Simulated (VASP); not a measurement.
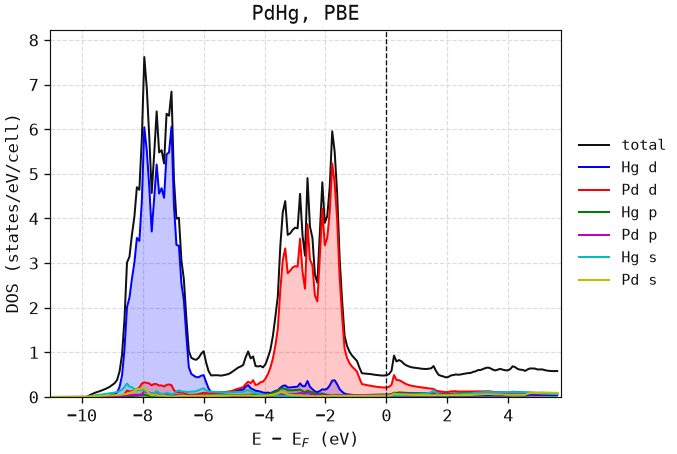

Density of states. Energies are counted from the Fermi level. The partial curves are projected inside the PAW spheres; the rest of the total lies in parts that aren't drawn and between the spheres.

System: PdHg, space group P4/mmm, 2 atoms in the cell.

Space group P4/mmm (No. 123). a = 3.020 Å, b = 3.020 Å, c = 3.695 Å, α = 90.00°, β = 90.00°, γ = 90.00°
| atom | site | symmetry | x | y | z |
| --- | --- | --- | --- | --- | --- |
| Hg | 1a | 4/mmm | 0.0000 | 0.0000 | 0.0000 |
| Pd | 1d | 4/mmm | 0.5000 | 0.5000 | 0.5000 |

VASP 6.6.1; PBE, VASP PAW PBE potentials, release 64 (Hg, Pd), no spin polarisation, no spin-orbit coupling, 11×11×9 k mesh in the self-consistent step, 520 eV cutoff, Fermi-Dirac smearing of 0.1 eV.

### What is the density of states at the Fermi level?

It is a metal. The density of states at the Fermi level is about 0.51 per eV and cell (mean within 0.25 eV), or 0.25 per atom.

### Which states dominate at the Fermi level?

By projected weight, the states within 0.3 eV of the Fermi level are Pd d (55 %) and Hg p (13 %).

The density of states was taken on a 17×17×14 mesh with the tetrahedron method. Spin-orbit coupling is left out, which matters for Hg. The cell was derived from a database entry in an earlier step, so it needn't be the measured one.

Cost: the VASP run behind this (2 atoms in its input) took 46 s of wall time on one MPI rank of Intel Xeon 6975P-C (Granite Rapids). Command: `mpirun -np 1 vasp_std > vasp.out`. The host was shared, so the time is rough.
